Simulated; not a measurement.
Run report: Al$_{8}$SiP$_{8}$, geometry relaxation (part 2 of 2)

Continued. System: Al$_{8}$SiP$_{8}$ (slab, 17 atoms in the cell). Method: DFT PBE, scalar-relativistic, plane waves, PAW, PAW set soft_1, spin-polarised; cutoff 420 eV, 6×6×1 k-mesh, Gaussian smearing of 0.05 eV, collinear spins. The structure derives from an entry of the Crystallography Open Database. The input holds or restrains some coordinates.

Geometry of the input (Å; fractional positions):
```
7.7874  0.0000  0.0000
-3.8937  6.7441  0.0000
0.0000  0.0000  18.9407
P  0.0000  0.0000  0.2112
P  -0.0000  0.5000  0.2112
P  0.5000  0.0000  0.2112
P  0.5000  0.5000  0.2112
Al 0.1667  0.3333  0.2531
Al 0.1667  0.8333  0.2531
Al 0.6667  0.3333  0.2531
Al 0.6667  0.8333  0.2531
P  0.1667  0.3333  0.3928
P  0.1667  0.8333  0.3928
P  0.6667  0.3333  0.3928
P  0.6667  0.8333  0.3928
Al 0.3333  0.1667  0.3593
Al 0.3333  0.6667  0.3593
Al 0.8333  0.1667  0.3593
Al 0.8333  0.6667  0.3593
Si 0.3333  0.6667  0.4877
```

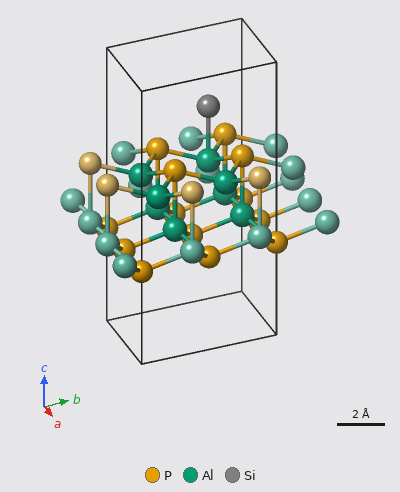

Fig. 1: The geometry at step 2 of the log (ball-and-stick view of the cell of the calculation, with the vacuum cut short, seen slightly off an axis; neighbours outside the cell are drawn fainter).

```
WARN: The output density's exchange-correlation potential varies sharply where the density is thin. Do not read a vacuum level from v_tot or v_xc, or from such a field of the output density. On a cell that repeats whose density bears no net charge and no dipole along the vacuum's axis use v_es (v_loc + v_h of the components); under efield.dipole_correction with no amplitude use v_es + v_field, which holds any external_charges[].barrier, or the levels of the report's work_function block, which leave it out; under a non-zero efield.amplitude the vacuum is tilted and has no level; on a cell that repeats and bears such a dipole with no correction it is tilted too, and efield.dipole_correction with no amplitude gives each side of its ramp a level where efield: is served; in a cell that repeats whose density bears a net charge (total_charge, or a fill off its count) it is curved and has none; of a slab under crystal.periodic whose density bears no net charge use v_es, which has a level on each side, short of where the two are joined; of another it falls or rises all the way out and has none; of a slab beside external_charges read slab_vacuum_level instead, which it has where they leave it neutral. The grid or the basis barely resolves most such structure, and the values can differ between equally converged runs; as a rule a tighter scf.convergence.dr2_threshold does not remove it. Where the density itself ripples (under the LDA too) a higher basis.ecutwfc lessens it. The files hold the spikes' plane waves up to the density's cutoff. Files: v_tot_of_output_density and the like, and their columns of v_z.tsv (output.write_potential); v_xc_of_output_density and the like, and their columns of v_comp_z.tsv (output.write_potential_components). Measured: with its Gaussian average of σ = 0.25 Å subtracted twice, the exchange-correlation potential is over 0.1 eV at 233 of the grid points where the equally averaged density (valence and model cores) is under 1e-3 e/Å³, and 0.786 eV at the most among them, at an averaged density of 4.5e-8 e/Å³. The input density's (outcome.potential() and, of a run that writes arrays, v_tot and v_xc) is over 0.1 eV, so measured, at 147 points of its own thin density, 0.333 eV at the most. See output.write_potential in the manual, Limitations
SCF converged after 3 iterations
Stability not checked: this state was not tested for a lower state beside it, because the mixer in use, unlike msr1, does not test its closes by its own steps (another_mixer; see scf.mixing.algorithm and scf.lower_state_search)
Magnetization: 0.8371 μB (34.4185 up, 33.5815 down)
Absolute magnetization: 0.8912 μB (∫|ρ↑−ρ↓|, with the PAW one-centre terms)
Spin contamination: 0.0144 ħ² per cell (⟨S²⟩ above its minimum at these occupations)
Per-site moments (μB) at R_I (Å): [(0.08080505042471225, 0.9835622896156873), (0.006624166341521583, 0.983562289615687), (0.006624166341521586, 0.9835622896156869), (0.006624166341521579, 0.983562289615687), (0.0009035581260344495, 0.983562289615687), (0.0009035581260344458, 0.9835622896156869), (0.0006927824910247754, 0.9835622896156873), (0.000903558126034466, 0.9835622896156873), (0.0143482619876039, 0.9636585799057048), (0.014348261987603902, 0.9636585799057046), (0.010013593211326848, 0.963658579905704), (0.014348261987603849, 0.963658579905704), (0.007771331059065331, 0.9636585799057048), (0.046109345679441735, 0.9636585799057046), (0.007771331059065311, 0.963658579905704), (0.007771331059065295, 0.963658579905704), (0.1387446400891546, 1.0031089653488967)]
Free energy (F): -10981.348290 eV
Harris-Foulkes:  -10981.348290 eV  (|F-HF|=3.04e-9)
Internal energy: -10981.340163 eV  (E = F + TS)
E sigma→0 (E₀):  -10981.344227 eV
Entropy (-TS):   -0.008128 eV (-0.478 meV/atom)
Fermi energy:    -0.998561 eV
Dipole field:    D = 0.068143 V/Å  (p = 0.374603 e·Å, saw-weighted, corrected)
Work function:   Φ+ = 4.1694 eV   Φ− = 5.4601 eV
Levels:          The Fermi level and band energies are counted from a zero that moves with the ramp; work functions are not
--- Per-component energies (eV) ---
  E_band       = -418.706901
  E_kinetic    = 756.202487
  E_local      = -12254.055893  (includes V_loc(G=0)·N_el)
  E_nonlocal   = 362.823575
  E_hartree    = 5779.860054
  E_xc         = -931.992866
  E_vxc        = -756.290884  (∫ρ·V_xc dr)
  E_paw        = -8731.409432  (= ΣΔE_a)
  E_vpaw       = -90.203064  (= ΣTr[D̂ρ^β])
  E_aug_tail   = 0.000031  (compensation charges beyond the density's cutoff)
  E_efield     = 0.012763  (sawtooth field / dipole correction)
  E_vefield    = 3.098393  (∫n·V_field dr)
  E_ewald      = 4037.219117
  E_smearing   = -0.008128  (= −TS)
  E_closure    = 0.000000  (closes the sum)
  Σ components = -10981.348290   (vs F -10981.348290, Δ=0.00e0)
--- Forces (eV/Å), atoms counted from 1 ---
  atom   1  P      0.00000000    -0.00000000     0.74420027
  atom   2  P      0.01743730     0.01006743     0.55976462
  atom   3  P     -0.00000000    -0.02013486     0.55976462
  atom   4  P     -0.01743730     0.01006743     0.55976462
  atom   5  Al     0.00000000     0.23162163    -0.61978206
  atom   6  Al     0.20059022    -0.11581082    -0.61978206
  atom   7  Al    -0.00000000    -0.00000000    -0.38134594
  atom   8  Al    -0.20059022    -0.11581082    -0.61978206
  atom   9  P      0.00000000     0.21363603     0.62602276
  atom  10  P      0.18501423    -0.10681801     0.62602276
  atom  11  P      0.00000000     0.00000000     0.14428327
  atom  12  P     -0.18501423    -0.10681801     0.62602276
  atom  13  Al     0.32272902     0.18632769    -0.26925019
  atom  14  Al    -0.00000000     0.00000000    -1.40301918
  atom  15  Al    -0.32272902     0.18632769    -0.26925019
  atom  16  Al    -0.00000000    -0.37265538    -0.26925019
  atom  17  Si    -0.00000000     0.00000000     0.00567137
  max |Σ_I F_I| component: 5.52e-5 eV/Å
--- Band table (eV; the first three rows and the last of 14) ---
  k-point 0 ↑: bands = ["-13.6204", "-12.1700", "-12.1700", "-12.0118", "-11.7624", "-10.7392", "-10.5040", "-10.5040", "-9.4279", "-7.7915", "-7.7915", "-7.2754", "-6.6394", "-6.6394", "-6.3727", "-5.6372", "-4.7351", "-4.7351", "-4.3697", "-4.1590", "-4.1590", "-3.7968", "-3.2309", "-3.2309", "-2.9343", "-2.7879", "-2.7879", "-2.7054", "-2.4423", "-2.4423", "-2.3656", "-1.7337", "-1.7337", "-1.4041", "-1.4041", "-1.2947", "-1.0594", "-0.1166", "-0.1166", "0.3269", "0.6483", "0.6483", "1.1600", "1.6044", "1.8654", "1.8654", "1.8940", "2.0920", "2.0920", "2.4759", "2.4759", "2.6980"]
  k-point 1 ↑: bands = ["-13.5577", "-12.3202", "-12.1800", "-12.0114", "-11.7214", "-10.7708", "-10.5672", "-10.5043", "-9.3487", "-7.6950", "-7.6105", "-7.1706", "-6.5625", "-6.4948", "-6.2586", "-5.6861", "-4.8889", "-4.8448", "-4.5151", "-4.2768", "-4.1695", "-3.8854", "-3.7399", "-3.3473", "-3.1795", "-3.1214", "-2.8183", "-2.7048", "-2.3013", "-2.2629", "-2.2627", "-2.1871", "-1.8208", "-1.3164", "-1.1706", "-1.1601", "-0.7256", "-0.0593", "0.0398", "0.6305", "0.7464", "0.8770", "1.3799", "1.6963", "1.8798", "2.0245", "2.0408", "2.1746", "2.2823", "2.5370", "2.6135", "2.6731"]
  k-point 2 ↑: bands = ["-13.3808", "-12.6457", "-12.1995", "-12.0342", "-11.5652", "-10.9699", "-10.6205", "-10.5057", "-9.1894", "-7.4449", "-7.2054", "-6.8251", "-6.4296", "-6.2807", "-6.0026", "-5.7120", "-5.2671", "-5.2418", "-4.7004", "-4.5441", "-4.3065", "-4.0992", "-4.0365", "-3.7347", "-3.6155", "-3.5601", "-3.0971", "-2.7737", "-2.5580", "-2.1538", "-2.0802", "-2.0419", "-2.0383", "-1.2713", "-0.8791", "-0.7998", "-0.2462", "0.1241", "0.1297", "0.5961", "1.1130", "1.6281", "1.6310", "1.8152", "1.9787", "2.1837", "2.3321", "2.5489", "2.7242", "2.8099", "2.8839", "2.9272"]
  k-point 6 ↓: bands = ["-13.0368", "-12.7911", "-12.5926", "-11.8032", "-11.1853", "-11.0872", "-10.9950", "-10.3149", "-8.8569", "-7.2023", "-6.5243", "-6.4494", "-6.2176", "-6.2108", "-5.8968", "-5.7519", "-5.7320", "-5.2807", "-4.7624", "-4.6892", "-4.5714", "-4.3697", "-4.1492", "-3.8511", "-3.6927", "-3.5607", "-3.0562", "-3.0478", "-3.0281", "-2.5191", "-1.9662", "-1.9498", "-1.9209", "-1.0384", "-0.3984", "-0.3310", "0.1378", "0.4167", "0.7286", "0.7411", "1.8492", "2.0221", "2.0769", "2.1315", "2.1473", "2.3523", "2.4405", "2.5548", "2.7375", "2.7898", "2.9263", "3.0298"]
--- Relaxed structure (2 steps of the walk, 2 accepted, 0 SCFs on fresh bases) ---
  F+E_penalty+E_count = -10981.34829044 eV   max|allowed force component| = 5.671e-3 eV/Å
  atoms:
    - { symbol: P, position: [9.475951998266167e-18, -3.2653618370995506e-17, 0.21118531449999997] }
    - { symbol: P, position: [2.7755575615628914e-17, 0.49999999999999994, 0.21118531449999997] }
    - { symbol: P, position: [0.49999999999999983, -3.265361837099551e-17, 0.21118531449999997] }
    - { symbol: P, position: [0.4999999999999999, 0.4999999999999999, 0.21118531449999997] }
    - { symbol: Al, position: [0.16666666666666669, 0.33333333333333326, 0.25314772089999993] }
    - { symbol: Al, position: [0.1666666666666667, 0.8333333333333331, 0.25314772089999993] }
    - { symbol: Al, position: [0.6666666666666667, 0.3333333333333332, 0.25314772089999993] }
    - { symbol: Al, position: [0.6666666666666667, 0.8333333333333331, 0.25314772089999993] }
    - { symbol: P, position: [0.16666666666666669, 0.33333333333333326, 0.3928422207999999] }
    - { symbol: P, position: [0.1666666666666667, 0.8333333333333331, 0.3928422207999999] }
    - { symbol: P, position: [0.6666666666666667, 0.3333333333333332, 0.3928422207999999] }
    - { symbol: P, position: [0.6666666666666667, 0.8333333333333331, 0.3928422207999999] }
    - { symbol: Al, position: [0.3333333333333333, 0.1666666666666666, 0.35928721379999995] }
    - { symbol: Al, position: [0.3333333333333333, 0.6666666666666665, 0.35928721379999995] }
    - { symbol: Al, position: [0.8333333333333333, 0.16666666666666663, 0.35928721379999995] }
    - { symbol: Al, position: [0.8333333333333333, 0.6666666666666665, 0.35928721379999995] }
    - { symbol: Si, position: [0.3333333333333333, 0.6666666666666665, 0.4876762334] }
--- Löwdin populations: 17 sites ---
  site symbol       q [e]    m [muB]
     0      P      5.2104     0.1615
     1      P      5.2922     0.0141
     2      P      5.2922     0.0141
     3      P      5.2922     0.0141
     4     Al      2.6805    -0.0026
     5     Al      2.6805    -0.0026
     6     Al      2.6782    -0.0004
     7     Al      2.6805    -0.0026
     8      P      5.2850     0.0326
     9      P      5.2850     0.0326
    10      P      5.3453     0.0216
    11      P      5.2850     0.0326
    12     Al      2.5697     0.0207
    13     Al      2.5765     0.1019
    14     Al      2.5697     0.0207
    15     Al      2.5697     0.0207
    16     Si      3.8157     0.3233
  spilling = 0.013113 (of n_electrons = 68.000000)
```

File populations.tsv:
```
# site	symbol	l	j	q_up	q_dn
# orbitals = lowdin
# n_electrons = 68.000000
# spilling = 0.013113
0	P	0_3S	-	0.747406	0.745537
0	P	1_3P	-	1.938535	1.778951
1	P	0_3S	-	0.743240	0.742919
1	P	1_3P	-	1.909880	1.896145
2	P	0_3S	-	0.743240	0.742919
2	P	1_3P	-	1.909880	1.896145
3	P	0_3S	-	0.743240	0.742919
3	P	1_3P	-	1.909880	1.896145
4	Al	0_3S	-	0.417870	0.418141
4	Al	1_3P	-	0.921074	0.923399
5	Al	0_3S	-	0.417870	0.418141
5	Al	1_3P	-	0.921074	0.923399
6	Al	0_3S	-	0.416138	0.415938
6	Al	1_3P	-	0.922790	0.923372
7	Al	0_3S	-	0.417870	0.418141
7	Al	1_3P	-	0.921074	0.923399
8	P	0_3S	-	0.718628	0.707024
8	P	1_3P	-	1.940168	1.919202
9	P	0_3S	-	0.718628	0.707024
9	P	1_3P	-	1.940168	1.919202
10	P	0_3S	-	0.707405	0.705235
10	P	1_3P	-	1.976061	1.956609
11	P	0_3S	-	0.718628	0.707024
11	P	1_3P	-	1.940168	1.919202
12	Al	0_3S	-	0.426438	0.419511
12	Al	1_3P	-	0.868755	0.854979
13	Al	0_3S	-	0.398500	0.372655
13	Al	1_3P	-	0.940714	0.864656
14	Al	0_3S	-	0.426438	0.419511
14	Al	1_3P	-	0.868755	0.854979
15	Al	0_3S	-	0.426438	0.419511
15	Al	1_3P	-	0.868755	0.854979
16	Si	0_3S	-	0.896340	0.900613
16	Si	1_3P	-	1.173141	0.845614
```

Trajectory as extended XYZ (Å, eV, eV/Å), 2 frames, from step=1 to step=2:
```
17
Lattice="7.7874 0.0000 0.0000 -3.8937 6.7441 0.0000 0.0000 0.0000 18.9407" Properties=species:S:1:pos:R:3:forces:R:3 step=1 energy=-10981.34829
P     0.0000    0.0000    4.0000    0.0000   0.0000   0.7442
P    -1.9468    3.3720    4.0000    0.0174   0.0101   0.5598
P     3.8937    0.0000    4.0000    0.0000  -0.0201   0.5598
P     1.9468    3.3720    4.0000   -0.0174   0.0101   0.5598
Al    0.0000    2.2480    4.7948    0.0000   0.2316  -0.6198
Al   -1.9468    5.6201    4.7948    0.2006  -0.1158  -0.6198
Al    3.8937    2.2480    4.7948    0.0000   0.0000  -0.3814
Al    1.9468    5.6201    4.7948   -0.2006  -0.1158  -0.6198
P     0.0000    2.2480    7.4407    0.0000   0.2136   0.6260
P    -1.9468    5.6201    7.4407    0.1850  -0.1068   0.6260
P     3.8937    2.2480    7.4407    0.0000   0.0000   0.1443
P     1.9468    5.6201    7.4407   -0.1850  -0.1068   0.6260
Al    1.9468    1.1240    6.8052    0.3227   0.1863  -0.2692
Al    0.0000    4.4961    6.8052    0.0000   0.0000  -1.4030
Al    5.8405    1.1240    6.8052   -0.3227   0.1863  -0.2692
Al    3.8937    4.4961    6.8052    0.0000  -0.3727  -0.2692
Si    0.0000    4.4961    9.2369    0.0000   0.0000   0.0057
17
Lattice="7.7874 0.0000 0.0000 -3.8937 6.7441 0.0000 0.0000 0.0000 18.9407" Properties=species:S:1:pos:R:3:forces:R:3 step=2 energy=-10981.34829
P     0.0000    0.0000    4.0000    0.0000   0.0000   0.7442
P    -1.9468    3.3720    4.0000    0.0174   0.0101   0.5598
P     3.8937    0.0000    4.0000    0.0000  -0.0201   0.5598
P     1.9468    3.3720    4.0000   -0.0174   0.0101   0.5598
Al    0.0000    2.2480    4.7948    0.0000   0.2316  -0.6198
Al   -1.9468    5.6201    4.7948    0.2006  -0.1158  -0.6198
Al    3.8937    2.2480    4.7948    0.0000   0.0000  -0.3813
Al    1.9468    5.6201    4.7948   -0.2006  -0.1158  -0.6198
P     0.0000    2.2480    7.4407    0.0000   0.2136   0.6260
P    -1.9468    5.6201    7.4407    0.1850  -0.1068   0.6260
P     3.8937    2.2480    7.4407    0.0000   0.0000   0.1443
P     1.9468    5.6201    7.4407   -0.1850  -0.1068   0.6260
Al    1.9468    1.1240    6.8052    0.3227   0.1863  -0.2692
Al    0.0000    4.4961    6.8052    0.0000   0.0000  -1.4030
Al    5.8405    1.1240    6.8052   -0.3227   0.1863  -0.2692
Al    3.8937    4.4961    6.8052    0.0000  -0.3727  -0.2692
Si    0.0000    4.4961    9.2369    0.0000   0.0000   0.0057
```

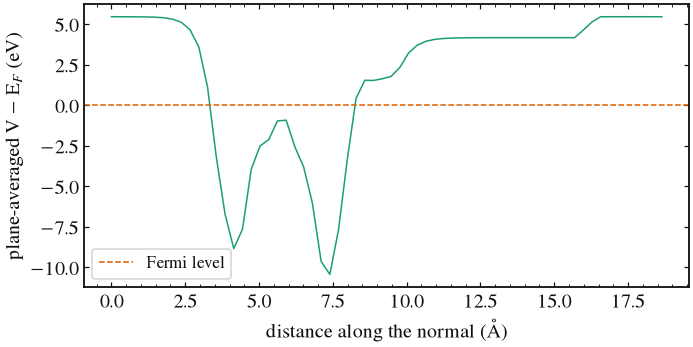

Fig. 2: Plane average of the electrostatic potential energy of an electron across the cell, from the Fermi level. The vacuum level lies 4.17 eV above the Fermi level on the upper side and 5.46 eV on the lower.

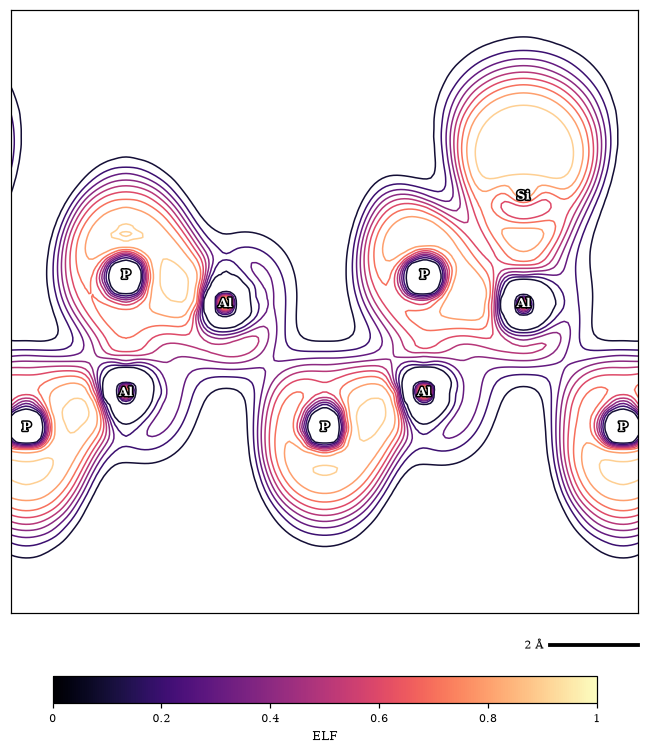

Fig. 3: ELF on the (110) plane of the calculation cell, a cut from vacuum to vacuum. The section cuts through P, Al and Si sites. Al–P (2.34 Å): the ELF peaks at about 0.90 between the atoms (a covalent bond). Al–P (2.38 Å): the ELF peaks at about 0.90 between the atoms, which marks a covalent bond. Al–P (2.65 Å): the ELF is about 0.65 at the midpoint. In a PAW calculation such maps are meaningful between the atoms, not at the nuclei.

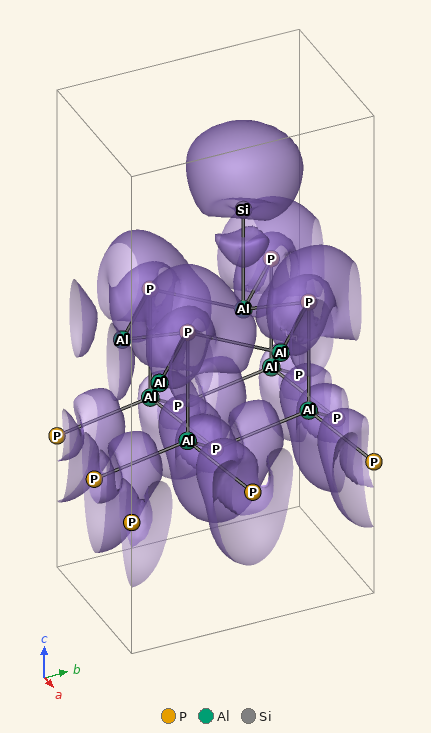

Fig. 4: Isosurface of the ELF at 0.75 (purple), seen slightly off an axis. Only the valence region is drawn (cores and ρ < 0.01 e/Å³ removed). Sticks mark near contacts. Values along some short contacts: Al–P (2.34 Å): the ELF peaks at about 0.90 between the atoms (localised, shared-pair bonding).

Key numbers:

```csv
quantity,value
outcome,converged under the restraints of the input
electrons treated,68
free energy,−10981.3483 eV
"work function, top face",4.17 eV
"work function, bottom face",5.46 eV
Fermi energy,−0.999 eV
gap on the k-point mesh,none (metallic)
net moment of the cell,0.84 μB
integrated absolute moment,0.89 μB
final volume,994.74 Å³
work function (upper face),4.17 eV
"largest force (length of the vector) at the end, held atoms and coordinates included",1.403 eV/Å
wall time,2.9 min
peak memory,1.3 GiB
```

Notes:

Warnings of the run: the exchange-correlation potential is rough where the density is thin.
